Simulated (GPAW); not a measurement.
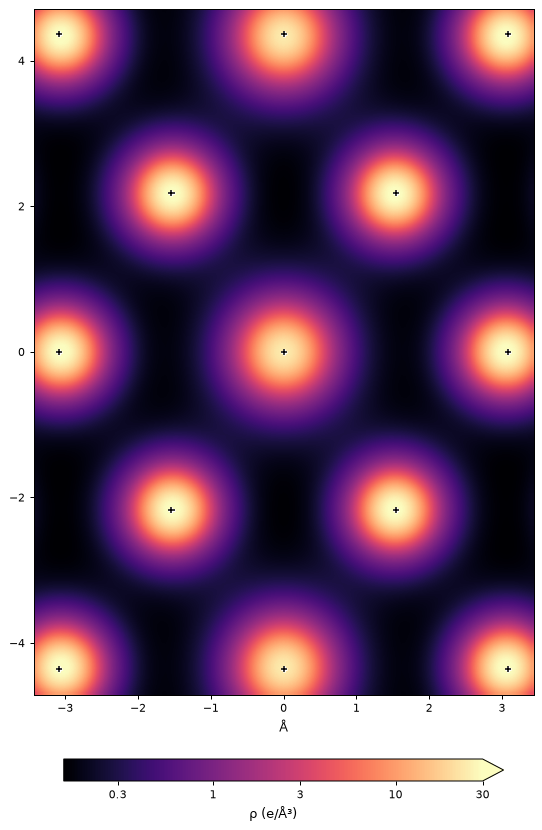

The valence electron density on a plane through atoms (crosses mark nuclei in the plane).

Computed with Kohn-Sham DFT of a periodic cell, PBEsol, PAW data sets made by gpaw-setup for the functional (GPAW 26.7.0).

Candidates:
A. As, a = 3.65 Å, b = 11.00 Å, c = 4.47 Å, α = 90.00°, β = 90.00°, γ = 90.00°. Space group Cmce.
B. MoS$_{2}$, a = 3.18 Å, b = 3.18 Å, c = 17.33 Å, α = 90.00°, β = 90.00°, γ = 120.00°. Space group P-6m2; a structure from a database of computed crystals, not necessarily the ambient phase.
C. Cu$_{3}$Sn, a = 6.17 Å, b = 6.17 Å, c = 6.17 Å, α = 90.00°, β = 90.00°, γ = 90.00°. Space group Fm-3m; a structure from a database of computed crystals, not necessarily the ambient phase; computed pressure about −6 GPa in this cell.

Question: Which candidate gave the map?

Answer: Candidate C: Cu$_{3}$Sn on the (011) plane of the conventional cell, which holds Sn and Cu. Cu–Sn (2.67 Å): ρ is about 0.29 e/Å³ halfway. Cu–Cu (2.67 Å): ρ is about 0.22 e/Å³ halfway.

Timing: 3 timed runs behind this (PBEsol single point; inputs of 3 to 4 atoms) took 64 s to 5.9 min of wall time each, on one thread of Arm Neoverse V1 or Intel Xeon at 2.5 GHz (Skylake/Cascade Lake). The hosts were shared with other jobs.
